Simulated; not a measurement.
Al$_{15}$SbO$_{24}$: field-gradient calculation (part 2 of 2)

The same run, continued: Al$_{15}$SbO$_{24}$ (defect cell, 40 atoms in the cell); DFT, revPBE, plane waves, PAW, no spin polarisation; cutoff 550 eV, 3×3×3 k-mesh, Fermi–Dirac smearing of 0.01 eV. The structure derives from an entry of the Crystallography Open Database.

Output, continued
```
            electrostatic potential = -626.776431 V   contact ρ = 2161.584058 e/Å³
  atom  30  O  V_zz =    -3.995552   η = 0.5258   by run symmetry: allowed   C_q = +2.4713 MHz
            electrostatic potential = -626.461367 V   contact ρ = 2157.953851 e/Å³
  atom  31  O  V_zz =    -3.841257   η = 0.5494   by run symmetry: allowed   C_q = +2.3759 MHz
            electrostatic potential = -626.491539 V   contact ρ = 2157.737693 e/Å³
  atom  32  O  V_zz =    -3.787193   η = 0.5106   by run symmetry: allowed   C_q = +2.3425 MHz
            electrostatic potential = -626.379345 V   contact ρ = 2157.917632 e/Å³
  atom  33  O  V_zz =    -3.577000   η = 0.6646   by run symmetry: allowed   C_q = +2.2125 MHz
            electrostatic potential = -626.776431 V   contact ρ = 2161.584059 e/Å³
  atom  34  O  V_zz =    -3.841257   η = 0.5494   by run symmetry: allowed   C_q = +2.3759 MHz
            electrostatic potential = -626.491539 V   contact ρ = 2157.737693 e/Å³
  atom  35  O  V_zz =    -3.787193   η = 0.5106   by run symmetry: allowed   C_q = +2.3425 MHz
            electrostatic potential = -626.379345 V   contact ρ = 2157.917632 e/Å³
  atom  36  O  V_zz =    -3.995552   η = 0.5258   by run symmetry: allowed   C_q = +2.4713 MHz
            electrostatic potential = -626.461367 V   contact ρ = 2157.953851 e/Å³
  atom  37  O  V_zz =    -3.577000   η = 0.6646   by run symmetry: allowed   C_q = +2.2125 MHz
            electrostatic potential = -626.776431 V   contact ρ = 2161.584058 e/Å³
  atom  38  O  V_zz =    -3.787193   η = 0.5106   by run symmetry: allowed   C_q = +2.3425 MHz
            electrostatic potential = -626.379345 V   contact ρ = 2157.917632 e/Å³
  atom  39  O  V_zz =    -3.995552   η = 0.5258   by run symmetry: allowed   C_q = +2.4713 MHz
            electrostatic potential = -626.461367 V   contact ρ = 2157.953851 e/Å³
  atom  40  O  V_zz =    -3.841257   η = 0.5494   by run symmetry: allowed   C_q = +2.3759 MHz
            electrostatic potential = -626.491539 V   contact ρ = 2157.737693 e/Å³
--- Band table (eV; the first three rows and the last of 6) ---
  k-point 0: bands = ["-17.7255", "-17.7255", "-17.3348", "-17.3009", "-17.3009", "-11.3014", "-10.0406", "-9.7246", "-9.7246", "-9.4103", "-9.2796", "-9.2796", "-8.9171", "-8.7599", "-8.7599", "-8.6219", "-8.6219", "-8.5805", "-8.4880", "-8.3335", "-8.3335", "-8.3322", "-8.1656", "-8.1656", "-7.9111", "-7.9111", "-7.8398", "-7.7704", "-7.7704", "0.2927", "1.7746", "2.2537", "2.2537", "2.4893", "2.4893", "2.5967", "2.6278", "2.9172", "2.9172", "3.0881", "3.6493", "3.6493", "3.6860", "3.8323", "3.8323", "4.0038", "4.0038", "4.0744", "4.1803", "4.2802", "4.2802", "4.3845", "4.4276", "4.4276", "4.6005", "4.6005", "4.7064", "5.0054", "5.1755", "5.1901", "5.1901", "5.3604", "5.7961", "5.8090", "5.8090", "6.1169", "6.1169", "6.1676", "6.6122", "6.6122", "6.6345", "6.8273", "6.8273", "6.9317", "6.9374", "6.9374", "7.0799", "7.0970", "7.0970", "7.1334", "7.1950", "7.1950", "7.2226", "7.2226", "7.2482", "7.4409", "7.4409", "7.5199", "7.5199", "7.5624", "7.7255", "7.7389", "7.7389", "7.9808", "7.9808", "8.0918", "8.2354", "8.2354", "8.4151", "8.4151", "8.4802", "14.1174", "16.1743", "17.3801", "17.8766", "17.8766", "18.1861", "18.2068", "18.2068", "18.3124", "18.4247", "18.4574", "18.4574", "18.7965", "18.7965", "18.9690", "19.4301", "19.5989", "19.6382", "19.6382", "19.7326", "19.7326", "19.8837", "19.9188", "19.9188", "20.0095", "20.0095", "20.2677", "20.7309", "20.7309", "20.8837", "21.1107", "21.2396", "21.2396", "21.2567", "21.4053", "21.4053", "21.4943", "21.5473", "21.5473", "21.7202", "21.7682"]
  k-point 1: bands = ["-17.7255", "-17.7253", "-17.3348", "-17.3009", "-17.3009", "-11.1941", "-10.3044", "-9.7658", "-9.6285", "-9.4073", "-9.2944", "-9.2344", "-9.0239", "-8.8398", "-8.7174", "-8.6524", "-8.6102", "-8.5282", "-8.4715", "-8.3253", "-8.2892", "-8.2271", "-8.0904", "-8.0545", "-8.0070", "-7.9045", "-7.8514", "-7.8135", "-7.7738", "0.3504", "1.9347", "2.1143", "2.2315", "2.3951", "2.4717", "2.6229", "2.7225", "2.9240", "2.9939", "3.1388", "3.2491", "3.3529", "3.5037", "3.5477", "3.6255", "3.7130", "3.7669", "3.9920", "4.1404", "4.2559", "4.3267", "4.4210", "4.4553", "4.7344", "4.8612", "4.9301", "5.0109", "5.1007", "5.3600", "5.4554", "5.6218", "5.7241", "5.8493", "5.9384", "6.0318", "6.1132", "6.1978", "6.2649", "6.3367", "6.5220", "6.5775", "6.6294", "6.7024", "6.7289", "6.7665", "6.8455", "6.9616", "7.0444", "7.0825", "7.1238", "7.1607", "7.2176", "7.2694", "7.3085", "7.3683", "7.4949", "7.5289", "7.5837", "7.6307", "7.6532", "7.7076", "7.7624", "7.7952", "7.8206", "7.9495", "8.0261", "8.0842", "8.1265", "8.1487", "8.3490", "8.4200", "14.6976", "16.2178", "17.2108", "17.6882", "17.9062", "18.0333", "18.2860", "18.3710", "18.4654", "18.5320", "18.5858", "18.6063", "18.6879", "18.7891", "18.9114", "19.0536", "19.2170", "19.3895", "19.4661", "19.5376", "19.6501", "19.6999", "19.9190", "20.0485", "20.0979", "20.1880", "20.3026", "20.4349", "20.7002", "20.7531", "20.9624", "21.2304", "21.3609", "21.5372", "21.6500", "21.7291", "21.7718", "21.8039", "21.8786", "21.9322", "21.9816"]
  k-point 2: bands = ["-17.7254", "-17.7252", "-17.3349", "-17.3009", "-17.3009", "-11.1045", "-10.2033", "-10.0600", "-9.6595", "-9.5932", "-9.3055", "-9.1215", "-9.0125", "-8.8715", "-8.7248", "-8.6414", "-8.5791", "-8.4732", "-8.3771", "-8.3490", "-8.1811", "-8.1577", "-8.0880", "-8.0288", "-7.9823", "-7.9261", "-7.8936", "-7.8436", "-7.7903", "0.3714", "1.9918", "2.1130", "2.2412", "2.3131", "2.4083", "2.5607", "2.6337", "2.8255", "2.8746", "2.9352", "3.0972", "3.3227", "3.3535", "3.4928", "3.6371", "3.6622", "3.9806", "4.1180", "4.1935", "4.2972", "4.3718", "4.5380", "4.6190", "4.7581", "5.0593", "5.2088", "5.2397", "5.3695", "5.4660", "5.4932", "5.6097", "5.6596", "5.8032", "5.9036", "5.9470", "6.0020", "6.1097", "6.2049", "6.2907", "6.3958", "6.5902", "6.6708", "6.7186", "6.7927", "6.8399", "6.8892", "6.9295", "6.9627", "7.0185", "7.0584", "7.1161", "7.1803", "7.1908", "7.3027", "7.3347", "7.4106", "7.4814", "7.5186", "7.5839", "7.6725", "7.7342", "7.7933", "7.8209", "7.8808", "7.9071", "8.0696", "8.1223", "8.1796", "8.2334", "8.2839", "8.3271", "14.9638", "16.4046", "17.2425", "17.5369", "17.6679", "17.7982", "18.0308", "18.1590", "18.3425", "18.5010", "18.5525", "18.6973", "18.7661", "18.9177", "19.0404", "19.1341", "19.1689", "19.2454", "19.3027", "19.5033", "19.7098", "19.9011", "20.0306", "20.1085", "20.3520", "20.6043", "20.6612", "20.7135", "20.8466", "21.0766", "21.1532", "21.1945", "21.2734", "21.3357", "21.4241", "21.4645", "21.5055", "21.7245", "21.8436", "21.8880", "21.9650"]
  k-point 5: bands = ["-17.7252", "-17.7251", "-17.3349", "-17.3009", "-17.3009", "-11.0130", "-10.1142", "-9.9905", "-9.9511", "-9.6088", "-9.4739", "-9.3911", "-9.0524", "-8.7248", "-8.6752", "-8.6312", "-8.3392", "-8.2994", "-8.2738", "-8.2268", "-8.2122", "-8.1595", "-8.1467", "-8.0966", "-8.0129", "-7.9541", "-7.8763", "-7.8584", "-7.8388", "0.3384", "1.8316", "1.9479", "2.1065", "2.2598", "2.3498", "2.4977", "2.6454", "2.7482", "2.9858", "3.0736", "3.1329", "3.2388", "3.4254", "3.4689", "3.8240", "4.0223", "4.1527", "4.1780", "4.2891", "4.3815", "4.4610", "4.5404", "4.6053", "4.6775", "4.9784", "5.0271", "5.1374", "5.2150", "5.2454", "5.4209", "5.5550", "5.8994", "5.9286", "5.9968", "6.0990", "6.1256", "6.2236", "6.2508", "6.3410", "6.3625", "6.4793", "6.5406", "6.5973", "6.6262", "6.7079", "6.7549", "6.9262", "6.9766", "6.9969", "7.0752", "7.1290", "7.1641", "7.1890", "7.2388", "7.2636", "7.4530", "7.5067", "7.5547", "7.6278", "7.6731", "7.7268", "7.8190", "7.9009", "7.9523", "8.0109", "8.0526", "8.1096", "8.1559", "8.2331", "8.2810", "8.3211", "15.1305", "16.8261", "17.1930", "17.4084", "17.7243", "17.7460", "17.8874", "18.0288", "18.1988", "18.3483", "18.4574", "18.5372", "18.6303", "18.9789", "19.0052", "19.2129", "19.3895", "19.4479", "19.5483", "19.6928", "19.7150", "19.9562", "20.0662", "20.3044", "20.4237", "20.5139", "20.5511", "20.6624", "20.8013", "20.9337", "20.9664", "21.0117", "21.1680", "21.3030", "21.3315", "21.5666", "21.6887", "21.7243", "21.7955", "21.8799", "21.9287"]
--- Löwdin populations: 40 sites ---
  site symbol       q [e]
     0     Sb     12.9889
     1     Al      1.7099
     2     Al      1.7099
     3     Al      1.7099
     4     Al      1.7275
     5     Al      1.7286
     6     Al      1.7286
     7     Al      1.7286
     8     Al      1.7154
     9     Al      1.7270
    10     Al      1.7270
    11     Al      1.7270
    12     Al      1.7062
    13     Al      1.7387
    14     Al      1.7387
    15     Al      1.7387
    16      O      6.8105
    17      O      6.8070
    18      O      6.8277
    19      O      6.8094
    20      O      6.8105
    21      O      6.8277
    22      O      6.8094
    23      O      6.8070
    24      O      6.8105
    25      O      6.8094
    26      O      6.8070
    27      O      6.8277
    28      O      6.8381
    29      O      6.8086
    30      O      6.8078
    31      O      6.8110
    32      O      6.8381
    33      O      6.8078
    34      O      6.8110
    35      O      6.8086
    36      O      6.8381
    37      O      6.8110
    38      O      6.8086
    39      O      6.8078
  spilling = 0.007788 (of n_electrons = 204.000000)
```

File populations.tsv
```
# site	symbol	l	j	q
# orbitals = lowdin
# n_electrons = 204.000000
# spilling = 0.007788
0	Sb	0_5S	-	1.425166
0	Sb	1_5P	-	1.572311
0	Sb	2_4D	-	9.991378
1	Al	0_3S	-	0.482141
1	Al	1_3P	-	1.227713
2	Al	0_3S	-	0.482141
2	Al	1_3P	-	1.227713
3	Al	0_3S	-	0.482141
3	Al	1_3P	-	1.227713
4	Al	0_3S	-	0.493192
4	Al	1_3P	-	1.234313
5	Al	0_3S	-	0.488519
5	Al	1_3P	-	1.240108
6	Al	0_3S	-	0.488519
6	Al	1_3P	-	1.240108
7	Al	0_3S	-	0.488519
7	Al	1_3P	-	1.240108
8	Al	0_3S	-	0.483594
8	Al	1_3P	-	1.231856
9	Al	0_3S	-	0.491504
9	Al	1_3P	-	1.235529
10	Al	0_3S	-	0.491504
10	Al	1_3P	-	1.235529
11	Al	0_3S	-	0.491504
11	Al	1_3P	-	1.235529
12	Al	0_3S	-	0.481310
12	Al	1_3P	-	1.224929
13	Al	0_3S	-	0.492996
13	Al	1_3P	-	1.245743
14	Al	0_3S	-	0.492996
14	Al	1_3P	-	1.245743
15	Al	0_3S	-	0.492996
15	Al	1_3P	-	1.245743
16	O	0_2S	-	1.620190
16	O	1_2P	-	5.190348
17	O	0_2S	-	1.617335
17	O	1_2P	-	5.189680
18	O	0_2S	-	1.655779
18	O	1_2P	-	5.171881
19	O	0_2S	-	1.621167
19	O	1_2P	-	5.188233
20	O	0_2S	-	1.620190
20	O	1_2P	-	5.190348
21	O	0_2S	-	1.655779
21	O	1_2P	-	5.171881
22	O	0_2S	-	1.621167
22	O	1_2P	-	5.188233
23	O	0_2S	-	1.617335
23	O	1_2P	-	5.189680
24	O	0_2S	-	1.620190
24	O	1_2P	-	5.190348
25	O	0_2S	-	1.621167
25	O	1_2P	-	5.188233
26	O	0_2S	-	1.617335
26	O	1_2P	-	5.189680
27	O	0_2S	-	1.655779
27	O	1_2P	-	5.171881
28	O	0_2S	-	1.676952
28	O	1_2P	-	5.161168
29	O	0_2S	-	1.621160
29	O	1_2P	-	5.187470
30	O	0_2S	-	1.618518
30	O	1_2P	-	5.189256
31	O	0_2S	-	1.621713
31	O	1_2P	-	5.189283
32	O	0_2S	-	1.676952
32	O	1_2P	-	5.161168
33	O	0_2S	-	1.618518
33	O	1_2P	-	5.189256
34	O	0_2S	-	1.621713
34	O	1_2P	-	5.189283
35	O	0_2S	-	1.621160
35	O	1_2P	-	5.187470
36	O	0_2S	-	1.676952
36	O	1_2P	-	5.161168
37	O	0_2S	-	1.621713
37	O	1_2P	-	5.189283
38	O	0_2S	-	1.621160
38	O	1_2P	-	5.187470
39	O	0_2S	-	1.618518
39	O	1_2P	-	5.189256
```

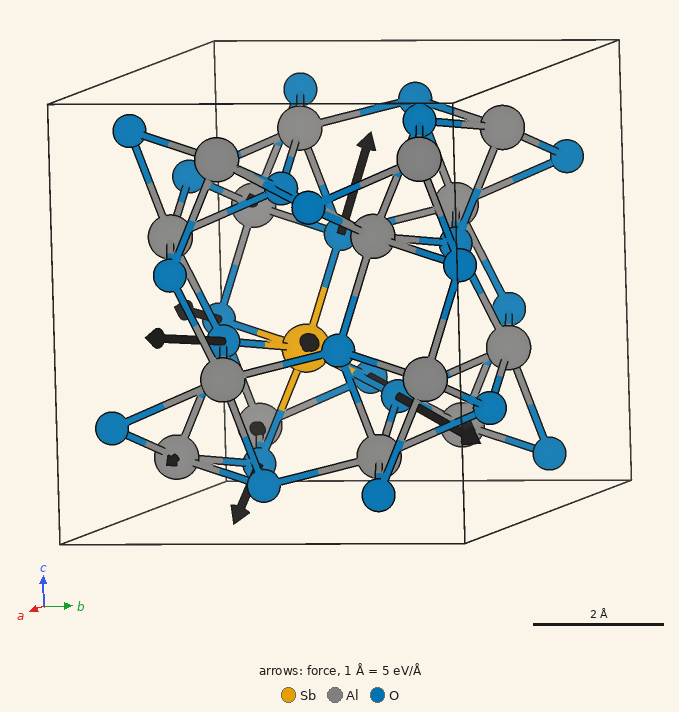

**Figure 1.** Forces on the atoms as black arrows (ball-and-stick view of the cell of the calculation, seen slightly off an axis); the smallest are left out. The largest act on O29, O33, O37 (8.40 eV/Å); O19, O22, O28 (5.32 eV/Å). Atoms are counted from 1 in the order of the input and aren't labelled in the picture. The geometry is not a stationary point of this energy.

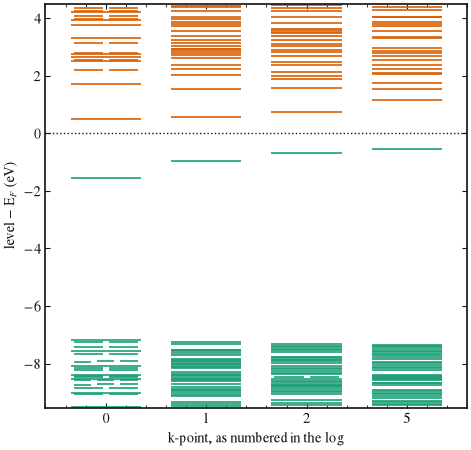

**Figure 2.** Kohn–Sham levels near the Fermi level (dotted) at the few k-points that the log prints; levels within 0.02 eV of each other stand side by side. Among these points the highest filled and lowest empty levels are 1.04 eV apart, which is the gap on the mesh.

Results in brief

| quantity | value |
| --- | --- |
| outcome | converged |
| electrons treated | 204 |
| free energy | −28276.3742 eV |
| Fermi energy | 15.661 eV |
| gap on the k-point mesh | 1.04 eV |
| pressure | 29.84 GPa |
| field gradient V_zz (10²¹ V/m²) | Sb 4.10, Al 0.57, Al 0.57, Al 0.57, Al 0.70, Al 0.59, Al 0.59, Al 0.59 (the first 8 of 40 sites) |
| largest force (length of the vector) | 8.405 eV/Å |
| wall time | 96 s |
| peak memory | 0.91 GiB |

Notes

Settings chosen away from the usual ones: basis.ecutwfc = "550 eV", hamiltonian.xc = "revpbe". Warnings of the run: the field gradients leave out spin–orbit coupling.

Hardware used: one thread of Arm Neoverse V1. The host was shared, and the program was a development build.
